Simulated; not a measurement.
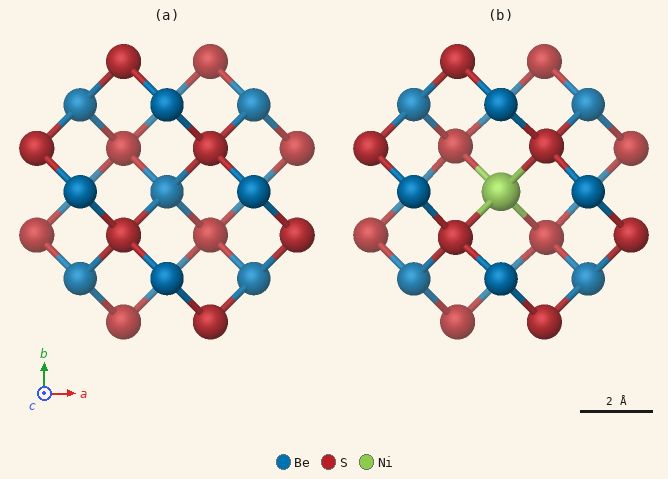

Left: perfect BeS. Right: the same region with one point defect, after relaxing the atoms in a supercell of 54 sites. Style: ball-and-stick. Shown: the atoms within 4.6 Å of one point, in a slice 5.0 Å thick across the line of sight, along the c axis.

These are results of DFT, PBE, plane-wave PAW, default files, scalar-relativistic, not measurements. Set-up: plane-wave cutoff 420 eV; k-point mesh 2 × 2 × 2; occupations fermi dirac; smearing width 0.01 eV; collinear spin. The axes drawn are those of the host's conventional cell.

Question: Which defect is it?

Answer: A beryllium atom is replaced by nickel.

The charge state of the cell is 0.

Question: What does the relaxation do around it?

Answer: In the host the Be atom has 4 S at 2.11 Å; the Ni atom ends with 4 S at 2.22 Å. Of the host's atoms, a sulfur atom moves furthest from its site, by 0.11 Å. The cell's net moment is 2.00 μB. Relaxing the atoms from the host's sites lowers the energy by 0.34 eV.

Time and hardware: the run behind this (54 atoms in its input) took 5.9 min of wall time on one thread of Arm Neoverse V1. Command: `dft run input.yaml --threads 1 --pin off --max-ram 3072MiB --backend cpu --events-out ev --progress --plain --runs-dir out`. The machine was shared, and the program was a development build.
